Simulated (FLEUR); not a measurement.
**Energy of FeO along an even scaling of the cell**

System: FeO (Fm-3m, 2 atoms in the cell).
Method: Kohn-Sham DFT of a periodic cell, PBE, all-electron, spin-polarised (FLEUR MaX-R8.1 (later development tree)).

The 7 runs differ only in the geometry, by an even scaling of the cell at fixed fractional positions. The structure derives from an entry of the Crystallography Open Database.

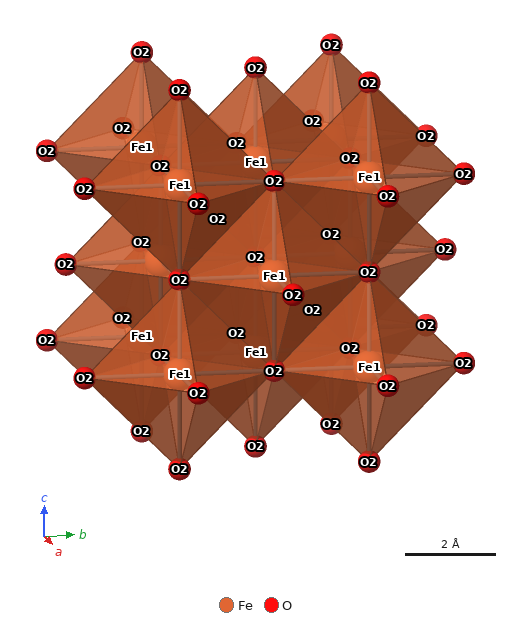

Figure 1. The structure of run 4 (polyhedral view of the cell 4 times as large as that of the calculation, set on its symmetry axes, seen slightly off an axis; polyhedra are completed across the faces of the cell; atoms are numbered from 1 in the order of the input).

**Input of run 4**
```
<?xml version="1.0" encoding="UTF-8" standalone="no"?>
<fleurInput fleurInputVersion="0.39">
   <comment>
      FeO                                                                                                 
   </comment>
   <calculationSetup>
      <cutoffs Kmax="4.4" Gmax="13.6" GmaxXC="13.6" numbands="0"/>
      <scfLoop itmax="60" minDistance="0.00001" maxIterBroyd="15" imix="Anderson" alpha="0.05" precondParam="0.0" spinf="2.0" sdNocoIR="T"/>
      <coreElectrons ctail="T" frcor="F" kcrel="0" coretail_lmax="0"/>
      <xcFunctional name="pbe" relativisticCorrections="F"/>
      <magnetism jspins="2"/>
      <soc l_soc="F" theta="0.0" phi="0.0" spav="F"/>
      <expertModes spex="0" secvar="F"/>
      <geometryOptimization l_f="T" forcealpha="1.0" forcemix="BFGS" epsdisp="0.0005" epsforce="0.0002"/>
      <ldaU l_linMix="F" mixParam="0.05" spinf="1.0"/>
   </calculationSetup>
   <cell>
      <bzIntegration valenceElectrons="22.0" mode="hist" fermiSmearingEnergy="0.00183747">
         <kPointListSelection listName="default-1"/>
         <!-- k-points included here -->
         <xi:include xmlns:xi="http://www.w3.org/2001/XInclude" href="kpts.xml"> </xi:include>
      </bzIntegration>
      <!-- symmetry operations included here -->
      <xi:include xmlns:xi="http://www.w3.org/2001/XInclude" href="sym.xml"> </xi:include>
      <bulkLattice scale="1.0">
         <bravaisMatrix>
            <row-1>    0.0000000000000000     4.0731156889628402     4.0731156889628402</row-1>
            <row-2>    4.0731156889628402     0.0000000000000000     4.0731156889628402</row-2>
            <row-3>    4.0731156889628402     4.0731156889628402     0.0000000000000000</row-3>
         </bravaisMatrix>
      </bulkLattice>
   </cell>
   <atomSpecies>
      <species name="Iron (Fe) 3.000" element="Fe" atomicNumber="26">
         <mtSphere radius="2.07" gridPoints="707" logIncrement="0.017"/>
         <atomicCutoffs lmax="9" lnonsphr="7"/>
         <electronConfig flipSpins="F">
            <coreConfig>(1s1/2) (2s1/2) (2p1/2) (2p3/2)</coreConfig>
            <valenceConfig>(3s1/2) (3p1/2) (3p3/2) (4s1/2) (3d3/2) (3d5/2)</valenceConfig>
            <stateOccupation state="(3d3/2)" spinUp="1.5" spinDown="0.9"/>
            <stateOccupation state="(3d5/2)" spinUp="3.0" spinDown="0.6"/>
         </electronConfig>
         <energyParameters s="4" p="4" d="3" f="4"/>
         <lo type="SCLO" l="0" n="3" eDeriv="0"/>
         <lo type="SCLO" l="1" n="3" eDeriv="0"/>
         <lo type="SCLO" l="1" n="3" eDeriv="1"/>
         <lo type="SCLO" l="2" n="3" eDeriv="2"/>
         <lo type="SCLO" l="3" n="4" eDeriv="2"/>
      </species>
      <species name="Oxygen (O)" element="O" atomicNumber="8">
         <mtSphere radius="1.59" gridPoints="539" logIncrement="0.02"/>
         <atomicCutoffs lmax="8" lnonsphr="6"/>
         <electronConfig flipSpins="F">
            <coreConfig>(1s1/2)</coreConfig>
            <valenceConfig>(2s1/2) (2p1/2) (2p3/2)</valenceConfig>
            <stateOccupation state="(2p1/2)" spinUp="0.666667" spinDown="0.666667"/>
            <stateOccupation state="(2p3/2)" spinUp="1.333333" spinDown="1.333333"/>
         </electronConfig>
         <energyParameters s="2" p="2" d="3" f="4"/>
         <lo type="SCLO" l="0" n="2" eDeriv="2"/>
         <lo type="SCLO" l="1" n="2" eDeriv="2"/>
         <lo type="SCLO" l="2" n="3" eDeriv="2"/>
      </species>
   </atomSpecies>
   <atomGroups>
      <atomGroup species="Iron (Fe) 3.000">
         <relPos label="                   1">.0000000000 .0000000000 .0000000000</relPos>
         <force calculate="T" relaxXYZ="TTT"/>
      </atomGroup>
      <atomGroup species="Oxygen (O)">
         <relPos label="                   2">1.000/2.000 1.000/2.000 1.000/2.000</relPos>
         <force calculate="T" relaxXYZ="TTT"/>
      </atomGroup>
   </atomGroups>
   <output dos="F" band="F" slice="F">
      <checks vchk="F" cdinf="F"/>
      <bandDOS minEnergy="-.5*Htr" maxEnergy="0.5*Htr" sigma="0.015" storeEVData="T"/>
      <vacuumDOS vacdos="F" integ="F" star="F" nstars="0" locx1="0.0" locy1="0.0" locx2="0.0" locy2="0.0" nstm="0" tworkf="0.0"/>
      <unfoldingBand unfoldBand="F" supercellX="1" supercellY="1" supercellZ="1"/>
      <plotting iplot="0" polar="F">
         <plot TwoD="T" vec1="  1.0  0.0  0.0" vec2="  0.0  1.0  0.0" vec3="  0.0  0.0  1.0" zero="  0.0  0.0  0.0" file="plot"/>
      </plotting>
      <chargeDensitySlicing numkpt="0" minEigenval="0.0" maxEigenval="0.0" nnne="0" pallst="F"/>
      <specialOutput eonly="F"/>
      <moessbauerParams electricFieldGradient="T" isomerShift="T" coreHyperfine="T" valenceHyperfine="T"/>
      <magneticCircularDichroism mcd="F" energyLo="-10.0" energyUp="0.0"/>
   </output>
  <!-- We include the file relax.xml here to enable relaxations (see documentation) -->
  <xi:include xmlns:xi="http://www.w3.org/2001/XInclude" href="relax.xml"> <xi:fallback/> </xi:include>
</fleurInput>
```

Command:
```bash
inpgen -f crystal.txt -profile fastHighL; fleur_MPI
```

Run 6 has the same physical settings and fractional positions; its lattice vectors (Å) are:
```
   0.000000    2.183764    2.183764
   2.183764    0.000000    2.183764
   2.183764    2.183764    0.000000
```

**Results, with one run withheld**

```tsv
run	volume per atom (Å³)	free energy per atom, from the lowest run given (meV)
1	9.413	21.22
2	9.613	8.51
3	9.813	1.58
4	10.013	0.00
5	10.214	2.54
6	10.414	?
7	10.614	19.83
```

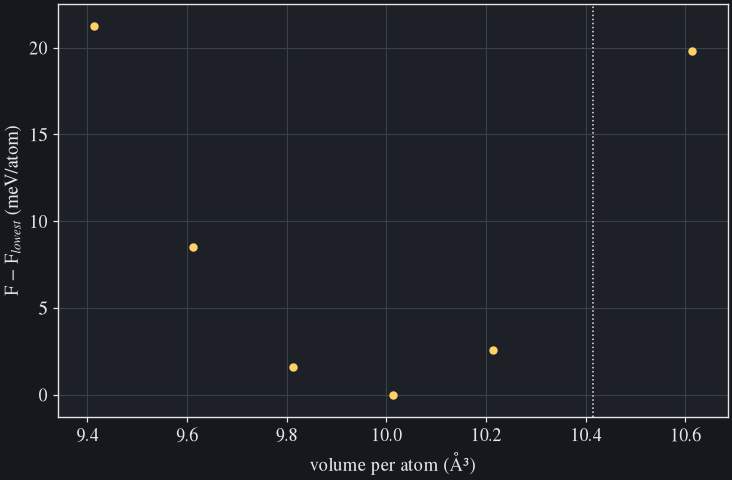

Figure 2. Free energy per atom of the runs given; the dotted line marks run 6.

Estimate the energy of run 6 from the others.

A cubic polynomial in V^(−2/3) (the Birch–Murnaghan form), fitted to the 6 runs given, misses them by at most 0.15 meV per atom. With x = V^(−2/3) − 0.21640 Å⁻², it reads F = −0.014897 + 434.11 x + 2.7931e+05 x² + 6.2995e+05 x³ (meV per atom). At run 6 it gives 9.44 meV per atom, and the run itself gives 9.71. The fit has its minimum at 9.988 Å³ per atom, where V d²F/dV² gives 184 GPa: the bulk modulus at this level, since symmetry fixes the shape and the positions.

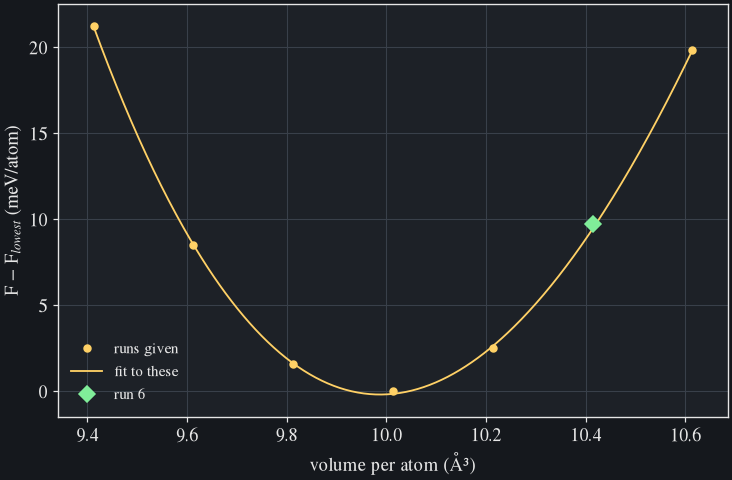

Figure 3. The fit and the withheld run.

**Output (run 6)**
```
Welcome to FLEUR        (www.flapw.de)
      MaX-Release 8.1          (www.max-centre.eu)

 ========== k-point set info ==========
 Selected k-point list: default-1
 k-point list type: mesh
 11 x 11 x 11
 Number of k points: 56

 ------------Calculation Setup---------------------------
 Number of MPI-tasks      :            1
 Number of PE/node        :            1
 Number of OMP-threads    :            1
 Most efficient MPI parallelization for:
           1           2           4           7           8          14          28          56
 Additional eigenvalue parallelization possible
 Number of basis functions:          278
 Approximate size of matrices (H+S) per k-point:         0.001 GB
 --------------------------------------------------------

 Iteration:     1   Distance:      27.49860224 me/bohr^3

 Iteration:     2   Distance:      26.04436343 me/bohr^3

 Iteration:     3   Distance:      13.26707897 me/bohr^3

 Iteration:     4   Distance:      17.83640008 me/bohr^3

 Iteration:     5   Distance:       9.36546024 me/bohr^3

 Iteration:     6   Distance:       3.69700113 me/bohr^3

 Iteration:     7   Distance:       2.95502713 me/bohr^3

 Iteration:     8   Distance:       0.40300064 me/bohr^3

 Iteration:     9   Distance:       0.22912496 me/bohr^3

 Iteration:    10   Distance:       0.08415336 me/bohr^3

 Iteration:    11   Distance:       0.07225271 me/bohr^3

 Iteration:    12   Distance:       0.00784008 me/bohr^3

 Iteration:    13   Distance:       0.01853057 me/bohr^3

 Iteration:    14   Distance:       0.00148519 me/bohr^3

 Iteration:    15   Distance:       0.00093817 me/bohr^3

 Iteration:    16   Distance:       0.00090081 me/bohr^3

 Iteration:    17   Distance:       0.00018972 me/bohr^3

 Iteration:    18   Distance:       0.00008383 me/bohr^3

 Iteration:    19   Distance:       0.00003148 me/bohr^3

 Iteration:    20   Distance:       0.00000676 me/bohr^3

 ********************************************************************
 Run finished successfully
 Stop message:
   all done
 ********************************************************************
```

Wall time of the runs with 2 atoms in the input: PBE equation of state (6 runs), 38 to 40 s each; PBE single point, 91 s. They ran on one thread of Arm Neoverse V2. The times give a sense of scale, and aren't a controlled comparison. The hosts were shared with other jobs.
